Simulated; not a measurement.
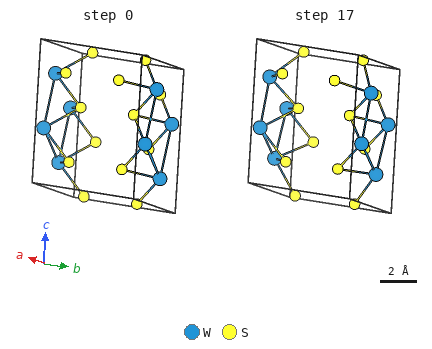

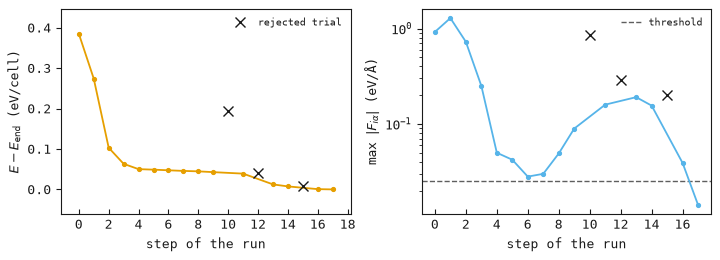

First and last geometry of a relaxation of a defect cell of composition W2S5 (coarse preliminary run), with the history of the run. The picture is a ball-and-stick view of the cell of the calculation, seen from a free direction.

Case: W vacancy (site a), charge +0, atoms relaxed at the host's cell.

Method: DFT PBE, scalar-relativistic, plane waves, PAW. Set-up: plane-wave cutoff 420 eV; k-point mesh 1 × 1 × 1; occupations gaussian; smearing width 0.01 eV; collinear spin; atoms relaxed in a fixed cell; force threshold 0.025 eV/Å; at most 45 steps.

> What do the curves and the structures tell?

It converged. The energy falls by 0.385 eV per cell of the calculation in 14 accepted moves (17 points after the start). The largest force component goes from 0.92 to 0.014 eV/Å. The line search rejected the trial steps at points 10, 12, 15 of the run, counted from 0. An S atom moves most: 0.29 Å along [2 −3 0]. Largest moves by element: S 0.29 Å, W 0.25 Å. The lattice vectors keep their values. Among the contacts that change: S–S 3.142 → 2.665 Å, W–W 3.188 → 3.641 Å, W–W 3.188 → 2.939 Å, W–W 3.188 → 2.965 Å. Bond angles that change, for instance: W–S–W 82.4° → 96.8°, W–S–W 82.4° → 74.4°, W–S–W 82.4° → 76.7°. The program noted that the starting moments weren't kept. The run took 42 s on 4 threads of Arm Neoverse V2 (shared host), peak memory 0.52 GiB.

```json
{"step": "0", "E − E(0), meV/atom": "0.00", "largest force component, eV/Å": "0.9203", "note": ""}
{"step": "1", "E − E(0), meV/atom": "-7.95", "largest force component, eV/Å": "1.2855", "note": ""}
{"step": "2", "E − E(0), meV/atom": "-20.16", "largest force component, eV/Å": "0.7258", "note": ""}
{"step": "3", "E − E(0), meV/atom": "-23.00", "largest force component, eV/Å": "0.2506", "note": ""}
{"step": "4", "E − E(0), meV/atom": "-23.94", "largest force component, eV/Å": "0.0499", "note": ""}
{"step": "5", "E − E(0), meV/atom": "-24.03", "largest force component, eV/Å": "0.0421", "note": ""}
{"step": "6", "E − E(0), meV/atom": "-24.14", "largest force component, eV/Å": "0.0280", "note": ""}
{"step": "7", "E − E(0), meV/atom": "-24.25", "largest force component, eV/Å": "0.0300", "note": ""}
{"step": "8", "E − E(0), meV/atom": "-24.33", "largest force component, eV/Å": "0.0490", "note": ""}
{"step": "9", "E − E(0), meV/atom": "-24.47", "largest force component, eV/Å": "0.0893", "note": ""}
{"step": "10", "E − E(0), meV/atom": "-13.67", "largest force component, eV/Å": "0.8561", "note": "rejected"}
{"step": "11", "E − E(0), meV/atom": "-24.73", "largest force component, eV/Å": "0.1591", "note": ""}
{"step": "12", "E − E(0), meV/atom": "-24.58", "largest force component, eV/Å": "0.2876", "note": "rejected"}
{"step": "13", "E − E(0), meV/atom": "-26.64", "largest force component, eV/Å": "0.1907", "note": ""}
{"step": "14", "E − E(0), meV/atom": "-26.99", "largest force component, eV/Å": "0.1555", "note": ""}
{"step": "15", "E − E(0), meV/atom": "-26.87", "largest force component, eV/Å": "0.1995", "note": "rejected"}
{"step": "16", "E − E(0), meV/atom": "-27.48", "largest force component, eV/Å": "0.0389", "note": ""}
{"step": "17", "E − E(0), meV/atom": "-27.52", "largest force component, eV/Å": "0.0141", "note": ""}
```

Limits of the set-up: the periodic images lie only 5.5 Å apart, so the values are limited by the cell's size.
